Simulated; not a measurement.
CeSi3Rh

Input

```
crystal:
  lattice:
    - [-2.11067342, 2.11067342, 4.91405545]
    - [2.11067342, -2.11067342, 4.91405545]
    - [2.11067342, 2.11067342, -4.91405545]
  atoms:
    - { symbol: Ce, position: [0.00093253, 0.00093253, 0.0], spin: 0.06, spin_axis: [-0.058, 0.014, 0.005] }
    - { symbol: Rh, position: [0.65787328, 0.65787328, 0.0], spin: 0.16, spin_axis: [0.152, 0.028, 0.04] }
    - { symbol: Si, position: [0.76661013, 0.26661013, 0.5] }
    - { symbol: Si, position: [0.26661013, 0.76661013, 0.5] }
    - { symbol: Si, position: [0.41697393, 0.41697393, 0.0] }
hamiltonian:
  xc: pbesol
  pseudopotentials: { kind: paw }
magnetization:
  noncollinear: true
  spin_orbit: false
kpoints:
  mp_grid: { grid: [7, 7, 7] }
scf:
  occupations: { method: fermi_dirac, width: 0.05 }
output:
  forces: true
  stress: true
  eigenvalues: true
  write_density: true
  write_potential: true
  elf: true
  volumetric_format: npy
```

Run with:

```sh
dft run input.yaml --threads 2 --pin off --max-ram 5632MiB --backend cpu --events-out ev --progress --plain --runs-dir out
```

Below, planes, directions and counts refer to the conventional cell (a = 4.22 Å, b = 4.22 Å, c = 9.83 Å, α = 90.00°, β = 90.00°, γ = 90.00°).

Space group I4mm; a cell that goes back to a database of computed crystals (as listed there, or changed since), not necessarily the ambient phase; computed pressure about −5 GPa in this cell; the SCF solution may not be the lowest one; no Hubbard U on the f states and no spin–orbit coupling; the program warned that a starting moment wasn't kept.

All numbers below come from an electronic-structure code, Kohn-Sham DFT of a periodic cell, PBEsol, built-in PAW.

**What will maps of the valence pseudo-density and electron localisation function show?**

Si–Rh (2.37 Å): ρ is about 0.59 e/Å³ halfway; the ELF peaks at about 0.75 in the valence shell of Si, 0.8 Å from its nucleus, and is about 0.45 at the midpoint.
Ce–Si (3.12 Å): ρ at the midpoint is about 0.18 e/Å³; the ELF peaks at about 0.65 in the valence shell of Si, 0.9 Å from its nucleus, and drops to about 0.15 between the two atoms.
Ce–Si (3.36 Å): ρ is about 0.13 e/Å³ halfway; the ELF peaks at about 0.65 in the valence shell of Si, 1.0 Å from its nucleus, and drops to about 0.10 between the two atoms.

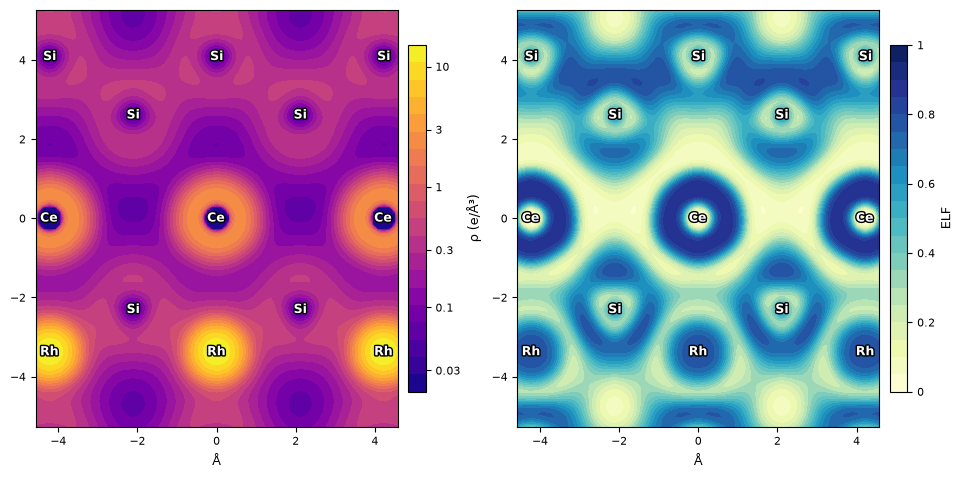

Computed valence pseudo-density and electron localisation function on the (010) plane of the conventional cell, in this order. 
